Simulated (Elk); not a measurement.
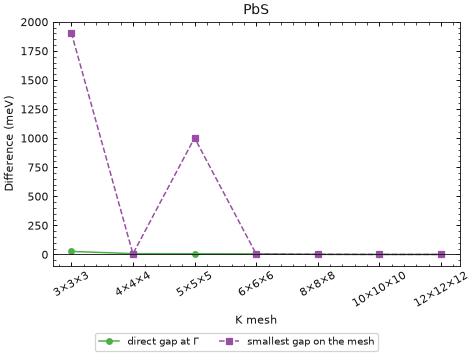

Gaps of rocksalt PbS, space group Fm-3m (No. 225), 2 atoms in the primitive cell (cubic a = 5.931 Å) as the k mesh is raised, all else fixed. The plot shows differences from the last run, and for the smallest gap from the finest mesh that holds both band edges. Method: LDA, all-electron APW+lo, no spin polarisation, no spin-orbit coupling, Fermi-Dirac smearing of 0.05 eV (Elk 11.2.3 (patched build)).

How well are these gaps converged with the k mesh?

Answer. The direct gap at Γ starts +26 meV from the last run and stays within 10 meV of it from 4×4×4 on. The smallest gap needs the band edges (L) on the mesh. The meshes that have them give 0.235 eV (4×4×4), 0.233 eV (6×6×6), 0.231 eV (8×8×8), 0.230 eV (10×10×10) and 0.230 eV (12×12×12), the last being the best value; the others give 2.137 eV (3×3×3) and 1.232 eV (5×5×5).

```
  k mesh  direct gap at Γ (eV)  smallest gap on the mesh (eV)
   3×3×3                 7.258                          2.137
   4×4×4                 7.239                          0.235
   5×5×5                 7.238                          1.232
   6×6×6                 7.237                          0.233
   8×8×8                 7.233                          0.231
10×10×10                 7.232                          0.230
12×12×12                 7.232                          0.230
```

Some core charge leaks from the spheres. Spin-orbit coupling is left out, which matters for Pb.

Timing: 7 timed runs behind this took 3.2 to 9.4 s of wall time each (median 4.3 s), on 4 threads of AMD EPYC 9R14 (Zen 4). Launch command: `OMP_NUM_THREADS=4 elk`. The hosts were shared with other jobs, which can slow a run.
